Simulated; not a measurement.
# CoO: what the fields show

```
Co O
1.0
     4.25465    0.00000    0.00000
     0.00000    4.25465    0.00000
     0.00000    0.00000    4.25465
Co O
4 4
Direct
  0.00000 0.00000 0.00000
  0.50000 0.50000 0.00000
  0.50000 0.00000 0.50000
  0.00000 0.50000 0.50000
  0.50000 0.00000 0.00000
  0.00000 0.50000 0.00000
  0.00000 0.00000 0.50000
  0.50000 0.50000 0.50000
```

Space group Fm-3m; spin-polarised.

All numbers below come from Kohn-Sham DFT of a periodic cell, PBE with D3(BJ), built-in PAW.

Core electrons are frozen (PAW), and the valence fields are smoothed inside the atomic spheres.

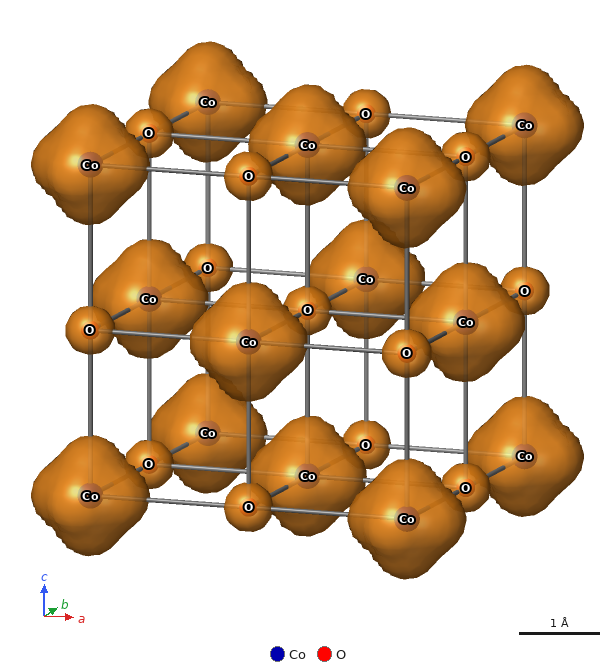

Figure 1. Isosurface of the magnetisation density (up minus down) at +0.4 e/Å³ (orange), seen slightly off an axis. Sticks mark near contacts.

Question: Describe the spin distribution.

Answer: The largest spin moments sit on Co: +2.5 μB (×4) in one cell of 8 atoms, with smaller moments on O (up to +0.32 μB): parallel main moments, as the calculation's own cell holds one site of this kind. The cell of the calculation (2 atoms) carries 2.9 μB of net spin moment.

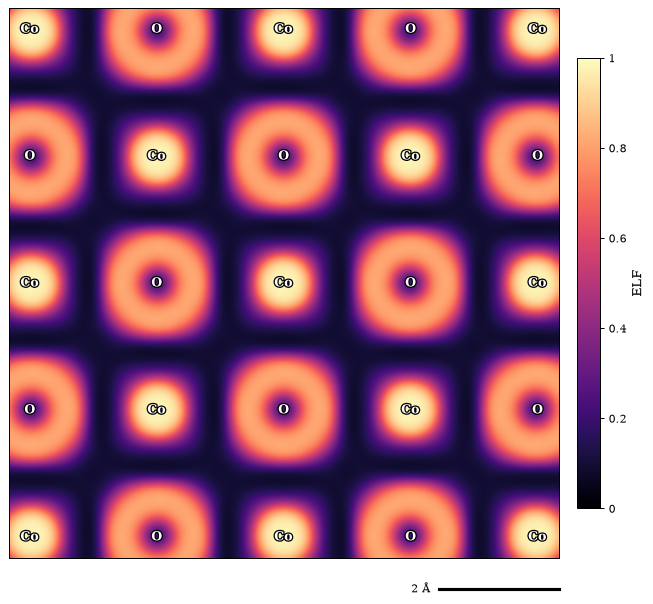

Figure 2. ELF on the (001) plane of the conventional cell.

Question: Describe what can be read from this map.

Answer: The plane passes through Co and O nuclei. Co–O (2.13 Å): the ELF peaks at about 0.80 in the valence shell of O, 0.6 Å from its nucleus, and is about 0.15 at the midpoint: no shared electron pair shows on this line. The features right at Co lie inside the PAW spheres, where the map follows smoothed inner orbitals and isn't to be read closely.

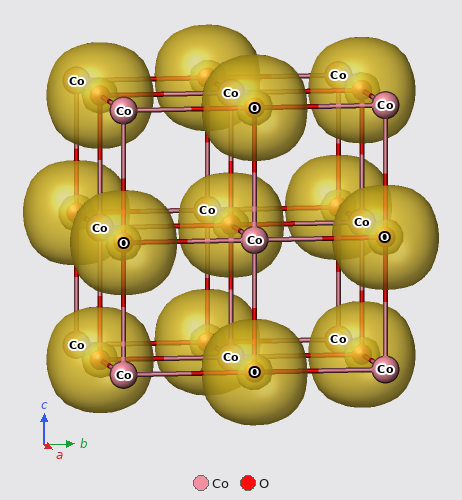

Figure 3. Isosurface of the ELF at 0.6 (yellow), seen slightly off an axis. Core shells and regions of very low density are left out. Sticks mark near contacts.

Question: What do the ELF domains correspond to?

Answer: At this value the surface marks out four regions wrapped around O (the valence shell of each), counted in one cell of 8 atoms. Any copies at cell faces, edges or corners count once.

Question: Does the calculation make it a metal, or give it a gap?

Answer: It has no gap at the Fermi level in this calculation; for some compounds with open d or f shells that is a failure of the functional, or of the magnetic order tried, and not a property.

Timing: the PBE+D3(BJ) cell relaxation behind this (2 atoms in its input) took 13 s (wall time) on 2 threads of Intel Xeon Platinum 8488C (Sapphire Rapids), with a peak memory of 0.37 GiB. The command was `dft run input.yaml --threads 2 --pin off --max-ram 5632MiB --backend cpu --events-out ev --progress --plain --runs-dir out`. The host was shared, and the program was a development build.
